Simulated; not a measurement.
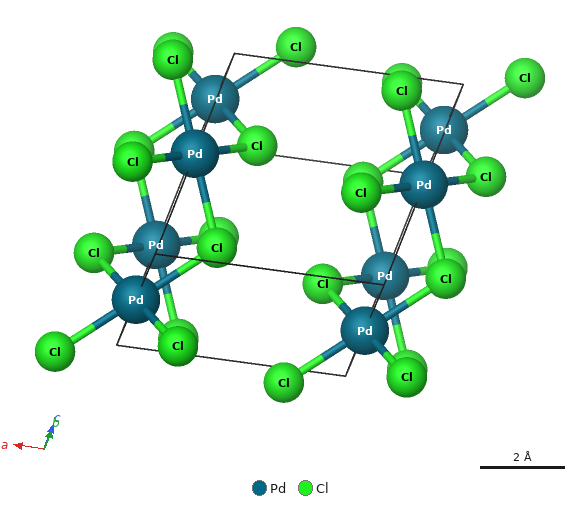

A crystal of PdCl2 (set up in P2_1/c), before the relaxation. A ball-and-stick model of the cell of the calculation, seen from a free direction.

These are results of DFT PBE+D3(BJ), scalar-relativistic, plane waves, PAW, not measurements.

The input:
```yaml
crystal:
  lattice:
    - [5.6424992798, 0.0, 0.0]
    - [0.0, 3.97461697, 0.0]
    - [-1.9533962297, 0.0, 6.1474701371]
  atoms:
    - { symbol: Pd, position: [0.0, 0.0, 0.5] }
    - { symbol: Pd, position: [0.0, 0.5, 0.0] }
    - { symbol: Cl, position: [0.24811479, 0.24112905, 0.31243622] }
    - { symbol: Cl, position: [0.75188521, 0.74112905, 0.18756378] }
    - { symbol: Cl, position: [0.75188521, 0.75887095, 0.68756378] }
    - { symbol: Cl, position: [0.24811479, 0.25887095, 0.81243622] }
basis:
  ecutwfc: 420
kpoints:
  mp_grid: { grid: [4, 6, 4] }
hamiltonian:
  xc: pbe
  dispersion: d3bj
scf:
  occupations: { method: gaussian, width: 0.02 }
output:
  forces: true
  stress: true
  eigenvalues: true
relax:
  adjacent_minimum: "off"
  f_tol: 0.02
  max_steps: 70
  cell: { stress_tol: 0.1 }
```

Launched with:
```bash
dft run input.yaml --threads 2 --pin off --max-ram 5120MiB --backend cpu --events-out ev --progress --plain --runs-dir out
```

What does the optimiser find from here?

The energy falls by 1.9 meV per atom in 5 accepted moves (6 points after the start). The largest force component goes from 0.061 to 0.0037 eV/Å. The pressure goes from −0.19 to 0.00 GPa. The SCF was repeated once at an unchanged geometry on a basis and grid sized afresh for the cell, which shifted the energy by 0.2 meV per atom at most. The largest moves relative to the cell, 0.049 Å, are those of Cl3, Cl4, Cl5 and Cl6. Cl4 goes roughly along [−3 2 −1]. Pd stays in place. The drawn cell changes as follows: a 5.642 → 5.459 Å (−3.2 %), b 3.975 → 3.963 Å (−0.3 %), c 6.450 → 6.458 Å (+0.1 %), β 107.6° → 107.8°; the volume changes by −3.5 %. The space group stays P2_1/c (No. 14).

The end point in the same view:

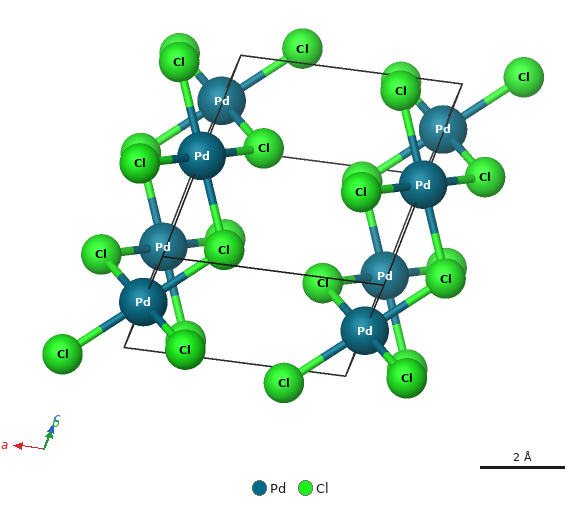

Run time: the PBE+D3(BJ) cell relaxation behind this (6 atoms in its input) took 41 s on 2 threads of Arm Neoverse V2, with a peak memory of 0.48 GiB. The host was shared, so the time is rough. The program was a development build.
